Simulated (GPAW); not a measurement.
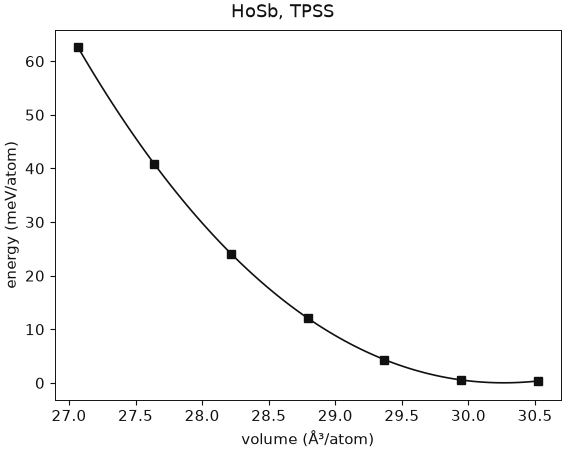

Plotted: energy against volume for HoSb, space group Fm-3m (No. 225).

Cell as given: a = 4.335 Å, b = 4.335 Å, c = 4.335 Å, α = 60.00°, β = 60.00°, γ = 60.00°; 2 atoms.

How it was computed, with GPAW 26.7.0: PAW DFT in plane waves, on a grid or in atomic orbitals, collinear spins; energies at scaled volumes of the given cell, shape and fractions fixed, counted from the fit's minimum, third-order Birch-Murnaghan fit. Level: TPSS, collinear spin.

- k mesh: 5×5×5
- occupations: Fermi–Dirac
- smearing width: 0.05 eV
- potentials: GPAW PAW data sets (gpaw data 1.2.1)
- wave cutoff: 800 eV
- program settings: basis pw

This calculation gives: equilibrium volume 30.26 Å³/atom and bulk modulus 50.1 GPa.

Now the level changes from TPSS to LDA. What happens?

The equilibrium volume falls from 30.26 to 28.06 Å³/atom (−7.3 %) and the bulk modulus rises from 50.1 to 57.3 GPa (+14 %).

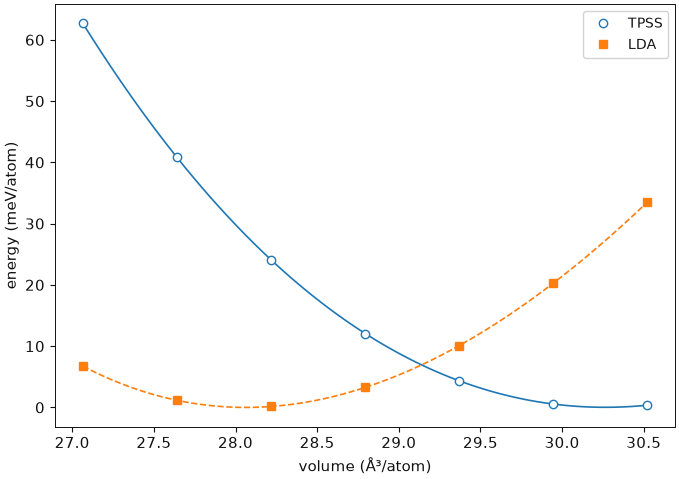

The two results together.

For TPSS, limits of the calculation: compensation charges of f shells cut short; the fit and the printed pressures may not fully agree, or the minimum may lie near the end of the range; may lie on a higher state.

For LDA, limits of the calculation: compensation charges of f shells cut short; may lie on a higher state.

V0 and the bulk modulus come from third-order Birch–Murnaghan fits.

Wall-clock times with 2 atoms in the input: LDA equation of state, 8.1 min; TPSS equation of state, 31 min. They ran on one thread of Arm Neoverse V1. The times give a sense of scale, and aren't a controlled comparison. The hosts were shared with other jobs.
